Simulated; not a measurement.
This input was run:

```yaml
crystal:
  lattice:
    - [5.0803194, 0.0, 0.0]
    - [0.0, 5.16486745, 0.0]
    - [0.0, 0.0, 4.89088365]
  atoms:
    - { symbol: Hf, position: [0.22259082, 0.78179958, 0.27206794] }
    - { symbol: Hf, position: [0.72259082, 0.71820042, 0.72793206] }
    - { symbol: Hf, position: [0.77740918, 0.21820042, 0.27206794] }
    - { symbol: Hf, position: [0.27740918, 0.28179958, 0.72793206] }
    - { symbol: O, position: [0.18681532, 0.16364878, 0.10453462] }
    - { symbol: O, position: [0.68681532, 0.33635122, 0.89546538] }
    - { symbol: O, position: [0.81318468, 0.83635122, 0.10453462] }
    - { symbol: O, position: [0.31318468, 0.66364878, 0.89546538] }
    - { symbol: O, position: [0.0, 0.5, 0.48905445] }
    - { symbol: O, position: [0.5, 0.0, 0.51094555] }
    - { symbol: O, position: [0.0, 0.0, 0.57562499] }
    - { symbol: O, position: [0.5, 0.5, 0.42437501] }
hamiltonian:
  xc: pbesol
  pseudopotentials: { kind: paw_fr }
magnetization:
  noncollinear: true
  spin_orbit: true
kpoints:
  mp_grid: { grid: [5, 5, 6] }
  band_path:
    path:
      - [[0.0, 0.0, 0.0], [0.0, 0.0, 0.5], [0.5, 0.0, 0.5], [0.5, 0.0, 0.0], [0.0, 0.0, 0.0], [0.0, 0.5, 0.0], [0.0, 0.5, 0.5], [0.5, 0.5, 0.5], [0.5, 0.5, 0.0], [0.0, 0.5, 0.0]]
      - [[0.5, 0.0, 0.0], [0.5, 0.5, 0.0]]
      - [[0.0, 0.5, 0.5], [0.0, 0.0, 0.5]]
      - [[0.5, 0.0, 0.5], [0.5, 0.5, 0.5]]
    npoints: 10
scf:
  occupations: { method: fermi_dirac, width: 0.05 }
  n_extra_bands: 30
output:
  forces: true
  stress: true
  eigenvalues: true
  fatbands: true
```

System: HfO$_{2}$, space group P2_12_12, 12 atoms in the cell.

PBEsol, built-in PAW, spin-orbit coupling, no magnetisation, 5×5×6 k mesh, 420 eV cutoff, Fermi-Dirac smearing of 0.05 eV.

What does the calculation give for the electronic structure? The path is Γ–X–S–Y–Γ–Z–U–R–T–Z|Y–T|U–X|S–R.

A wide-gap semiconductor or insulator. The gap along this path is 3.76 eV and direct: both edges lie at X. The top valence band spans 0.4 eV and the lowest conduction band 1.2 eV. The direct gaps are 4.81 eV at U, 4.13 eV at Γ and 4.78 eV at Y.

The PAW data sets were made with another functional. LDA, GGA and most meta-GGA functionals understate gaps. The usual form of HfO2 is monoclinic. In reduced coordinates of the cell that was run, X is (0, 0, 0.5), S is (0.5, 0, 0.5), Y is (0.5, 0, 0), Z is (0, 0.5, 0), U is (0, 0.5, 0.5), R is (0.5, 0.5, 0.5) and T is (0.5, 0.5, 0).

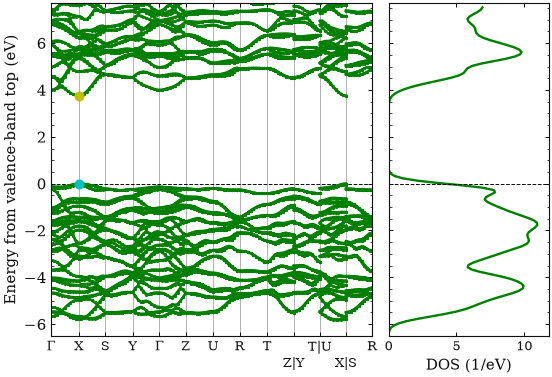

Band structure and density of states. Energies are counted from the top of the valence band. The DOS curve is built from the levels of the k mesh with Gaussians 0.55 eV wide, which also blur the band edges; ripples of that width can come from the mesh.

Timing: the PBEsol band structure with spin-orbit coupling behind this (12 atoms in its input) needed 7.3 min of wall time on 4 threads of Arm Neoverse V2, with a peak memory of 3.6 GiB. Launch command: `dft run input.yaml --threads 4 --pin off --max-ram 11264MiB --backend cpu --events-out ev --progress --plain --runs-dir out`. The host was shared, and the program was a development build.
